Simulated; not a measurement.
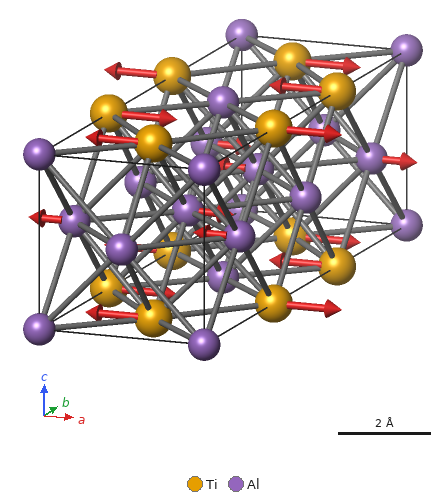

The lowest optical mode of crystalline TiAl2, space group Cmmm (No. 65), at the zone centre. The red arrows are the displacements of the atoms (eigenvector over the root of the mass), of arbitrary overall length and sign. A ball-and-stick model of the conventional cell (2 times the calculation's cell), seen slightly off an axis. Lengths and directions refer to the drawn axes.

Method: DFT LDA, scalar-relativistic, plane waves, PAW. Set-up: plane-wave cutoff 420 eV; k-point mesh 10 × 10 × 10; occupations fermi dirac; smearing width 0.15 eV; no spin polarisation.

The frequencies depend somewhat on the k-mesh and the smearing.

Q: Is the structure stable against all modes at this point?

A: Yes: this softest mode has a real frequency, and so have all others here. That speaks for this wave vector alone: the rest of the zone isn't judged here. This is the B₁g mode at 223 cm⁻¹, the lowest optical level, Raman-active by symmetry. The Al (2a) and Al (2c) atoms stay at rest; all motion is along a; atoms of one kind move against one another, with no net shift of any sublattice; the kinetic energy is shared as Ti 82 %, Al 18 %.

A run of the LDA phonon calculation behind this needed 5.6 min of wall time on 2 threads of Intel Xeon Platinum 8259CL (Skylake/Cascade Lake), with a peak memory of 1.8 GiB. Launch command: `dft run input.yaml --threads 2 --pin off --max-ram 7168MiB --backend cpu --events-out ev --progress --plain --runs-dir out`. The host was shared, and the program was a development build.
